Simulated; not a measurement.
**TiAl3: density, localisation and related maps**

The calculation's input:

```
crystal:
  lattice:
    - [2.839677, 0.0, 0.0]
    - [0.0, 4.681264, 0.0]
    - [0.0, 0.0, 4.900742]
  atoms:
    - { symbol: Ti, position: [-0.004587, 0.500526, 0.160165] }
    - { symbol: Al, position: [-0.003898, -0.004037, 0.833318] }
    - { symbol: Al, position: [0.490941, -0.000278, 0.324096] }
    - { symbol: Al, position: [0.491032, 0.495619, 0.675241] }
hamiltonian:
  xc: pbe
  pseudopotentials: { kind: paw }
kpoints:
  mp_grid: { grid: [9, 6, 6] }
scf:
  occupations: { method: fermi_dirac, width: 0.05 }
output:
  forces: true
  stress: true
  eigenvalues: true
  write_density: true
  write_potential: true
  elf: true
  volumetric_format: npy
```

Launched as:

```sh
dft run input.yaml --threads 2 --pin off --max-ram 5120MiB --backend cpu --events-out ev --progress --plain --runs-dir out
```

Below, planes, directions and counts refer to the conventional cell (a = 2.84 Å, b = 4.68 Å, c = 4.90 Å, α = 90.00°, β = 90.00°, γ = 90.00°).

Space group P1; a structure from a database of computed crystals, not necessarily the ambient phase; changed on purpose from its base cell (atoms moved at random by about 0.05 A); not relaxed (largest force 0.5 eV/Å).

Method: Kohn-Sham DFT of a periodic cell, PBE, built-in PAW.

The density is the valence pseudo-density of a PAW calculation; it isn't the true density close to the nuclei.

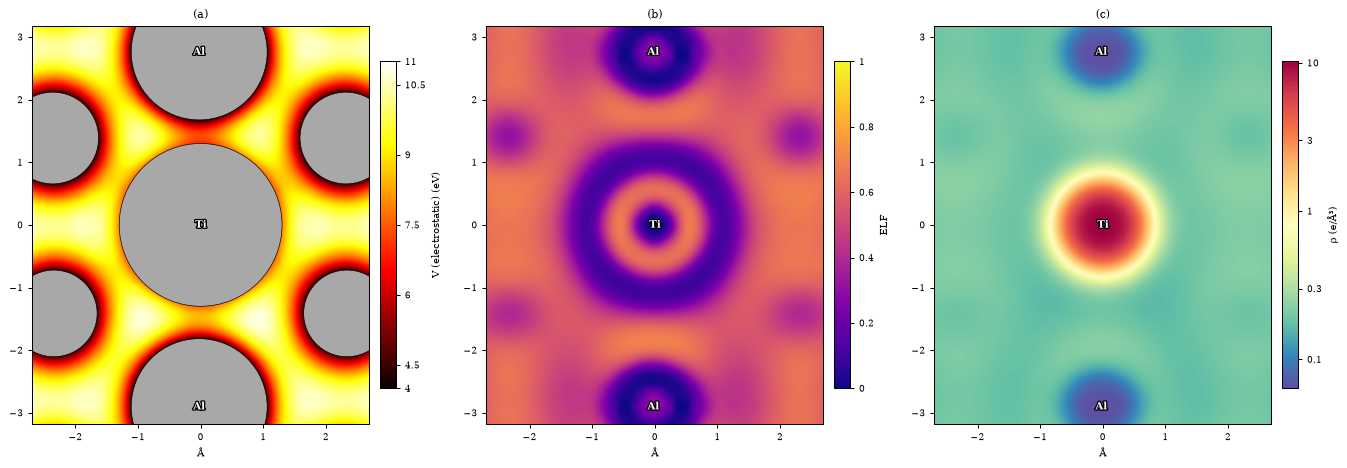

Figure 1. (a) electrostatic potential energy of an electron; (b) ELF; (c) valence pseudo-density on the (101) plane of the conventional cell. Grey discs cover the atomic cores in the potential map.

Interpret the plot.

- The section cuts through Ti and Al sites.
- Atoms just off the plane (Al, 0.8 Å away) can leave unmarked features too.
- Ti–Al (2.76 Å): the density is about 0.22 e/Å³ at the midpoint; the ELF is about 0.40 at the midpoint.
- Between the atoms the lowest density in this plane is 0.16 e/Å³.
- The features right at Ti lie inside the PAW spheres, where the map follows smoothed inner orbitals and isn't to be read closely.
- Outside the cores the potential energy rises away from the atoms and is highest about 1.6 Å from the nearest atoms; its zero is arbitrary.

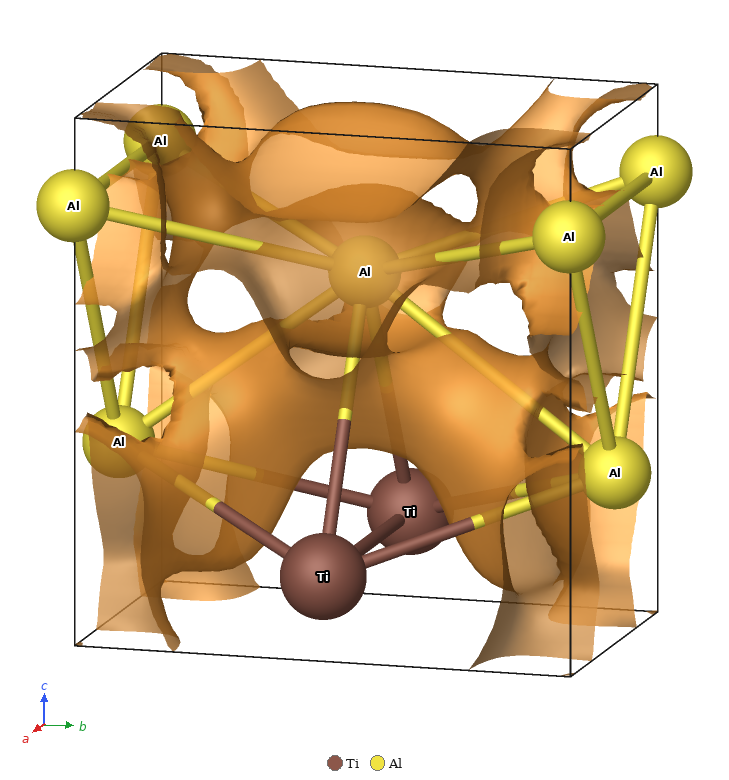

Figure 2. Isosurface of the ELF at 0.55 (orange), seen slightly off an axis. Only the valence region is drawn (cores and ρ < 0.01 e/Å³ removed). Sticks mark near contacts.

Where are the electrons localised?

At this value the surface marks out one network that runs through the whole crystal, counted in one cell of 4 atoms. Regions shared between cells count once. Profiles from the grid: Al–Al (2.79 Å): the ELF peaks at about 0.60 between the atoms.

Does the calculation make it a metal, or give it a gap?

It has no gap at the Fermi level at this level of theory.

Run time: the PBE single point behind this (4 atoms in its input) took 15 s on 2 threads of Intel Xeon at 2.5 GHz (Skylake/Cascade Lake), with a peak memory of 0.5 GiB. The host was shared, and the program was a development build.
